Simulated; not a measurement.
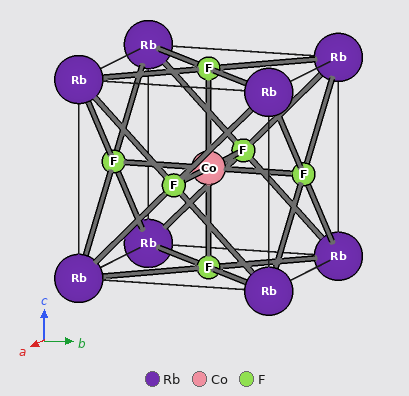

The image is a ball-and-stick drawing of a crystal, viewed slightly off an axis. The edges of the conventional unit cell are marked.

Size of the cell: a = 4.180 Å, b = 4.180 Å, c = 4.180 Å, α = 90.00°, β = 90.00°, γ = 90.00°.

> Read off the composition.

RbCoF$_{3}$. The cell holds 1 Rb, 1 Co, 3 F, counting shared atoms by their share.

> What space-group symmetry does the structure have?

Pm-3m (No. 221), with Rb on 1a, Co on 1b and F on 3c.

> Identify the structure type.

Cubic perovskite.

> Describe the coordination of Co.

Six F in an octahedral arrangement at about 2.1 Å.

> What kind of network do the bonds form?

The bonds build a three-dimensional framework.

It goes back to a structure as deposited in the Crystallography Open Database, with elements exchanged, so it need not be a known form of the compound. This is the structure after a relaxation with DFT PBE+U, scalar-relativistic, plane waves, PAW.

Run time: the PBE+U cell relaxation behind this (5 atoms in its input) took 41 s of wall time on one thread of Intel Xeon 6975P-C (Granite Rapids), with a peak memory of 0.58 GiB. The host was shared, so the time is rough. The program was a development build.
